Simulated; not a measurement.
```cif
data_structure
_symmetry_space_group_name_H-M 'P 1'
_symmetry_Int_Tables_number 1
_cell_length_a 3.9870
_cell_length_b 3.9870
_cell_length_c 3.9870
_cell_angle_alpha 90.000
_cell_angle_beta 90.000
_cell_angle_gamma 90.000
_cell_volume 63.38
loop_
_atom_site_label
_atom_site_type_symbol
_atom_site_fract_x
_atom_site_fract_y
_atom_site_fract_z
_atom_site_occupancy
Ni1 Ni 0.00000 0.00000 0.00000 1
Ti1 Ti 0.50000 0.50000 0.00000 1
Ti2 Ti 0.50000 0.00000 0.50000 1
Ti3 Ti 0.00000 0.50000 0.50000 1
```

Space group Pm-3m; a cell that goes back to a database of computed crystals (as listed there, or changed since), not necessarily the ambient phase; computed pressure about −14 GPa in this cell; the program warned that a starting moment wasn't kept; spin-polarised, but the moments vanished.

The calculation used Kohn-Sham DFT of a periodic cell, LDA, built-in PAW.

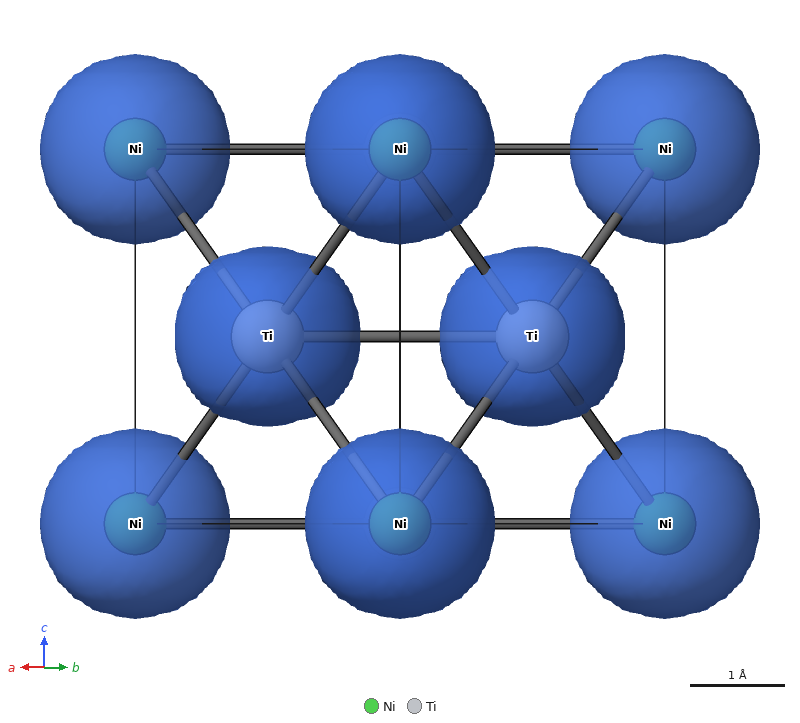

Ti3Ni. Isosurface of the valence charge density (pseudo) at 0.4 e/Å³ (blue), seen along [110]. Sticks mark near contacts.

Core electrons are frozen (PAW), and the valence fields are smoothed inside the atomic spheres.

Q: Which contacts does the surface bridge?

A: At this value the density breaks into separate islands; it holds about 80 % of the electrons treated as valence (semicore included). It bridges none of the near contacts. It is pinched off along the sampled Ti–Ni (2.82 Å) and Ti–Ti (2.82 Å) contacts. On the grid the lowest density along these lines, outside the cores, is 0.22 e/Å³ (Ti–Ni, 2.82 Å) and 0.2 e/Å³ (Ti–Ti, 2.82 Å).

Q: Does the calculation make it a metal, or give it a gap?

A: It is metallic or semimetallic at this level of theory: no gap opens.

A run of the LDA single point behind this (4 atoms in its input) took 5.5 s of wall time on 2 threads of Arm Neoverse V2, with a peak memory of 0.45 GiB. Command: `dft run input.yaml --threads 2 --pin off --max-ram 5632MiB --backend cpu --events-out ev --progress --plain --runs-dir out`. The host was shared with other jobs. The program was a development build.
